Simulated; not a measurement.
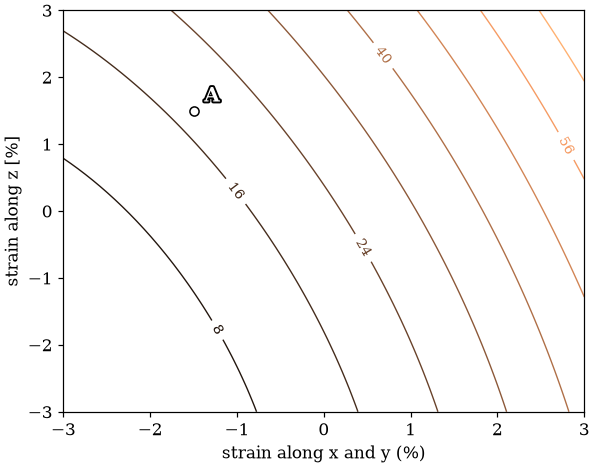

CsBr (Pm-3m, No. 221; 2 atoms in the cell). The cell is strained homogeneously, by one strain along x and y and another along z, with fractional coordinates fixed (x, y and z along the cube axes). The first coordinate is: strain along x and y; the second: strain along z. The grid has 5 × 5 points. All energies are given in meV/atom relative to the lowest grid point. The reference cell is the one listed in the database, not relaxed at this level. The calculation used DFT LDA, scalar-relativistic, plane waves, PAW. Settings: cutoff 420 eV, k-mesh 6×6×6, gaussian smearing 0.05 eV, no spin polarisation.

In the figure: contour lines labelled in meV/atom, the point A. Between grid points the surface is interpolated.

Which way does the force act at A, and how strong is it?

A, at strain along x and y = −1.5 %, strain along z = 1.5 %, is not a stationary point. The computed force is 6.2 meV/atom for each 1 % towards smaller values of strain along x and y and 4.6 meV/atom for each 1 % towards smaller values of strain along z.
